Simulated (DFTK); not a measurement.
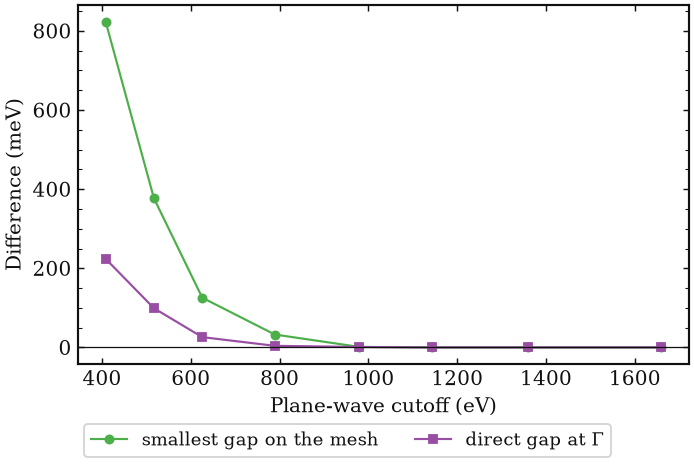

Gaps of zincblende BAs, space group F-43m (No. 216), 2 atoms in the primitive cell, cell squeezed (cubic a = 4.712 Å) as the plane-wave cutoff is raised, all else fixed. The plot shows differences from the last run. The cell is at 9 GPa in PBE. Method: PBE, dojo.nc.sr.pbe.v0_5.standard.upf (PBE), no spin polarisation, no spin-orbit coupling, 5×5×5 k mesh, Gaussian smearing of 0.02 eV (DFTK).

How well are these gaps converged with the plane-wave cutoff?

The smallest gap on the mesh starts +824 meV from the last run and stays within 10 meV of it from 979.6 eV on. The direct gap at Γ starts +224 meV from the last run and stays within 10 meV of it from 789.1 eV on.

```csv
plane-wave cutoff,smallest gap on the mesh (eV),direct gap at Γ (eV)
408.2 eV,1.972,3.563
517 eV,1.525,3.438
625.9 eV,1.274,3.365
789.1 eV,1.181,3.343
979.6 eV,1.150,3.340
1143 eV,1.148,3.339
1361 eV,1.148,3.339
1660 eV,1.148,3.339
```

The k mesh is coarse (spacing up to 0.46 Å⁻¹), so the values aren't converged. Spin-orbit coupling is left out, which matters for As. LDA, GGA and most meta-GGA functionals understate gaps.

Timing: 8 timed runs behind this took 4.3 to 25 s of wall time each (median 13 s), on one thread of Intel Xeon Platinum 8488C (Sapphire Rapids). Launch command: `julia --threads=1 run.jl`. The hosts were shared, so the times are rough.
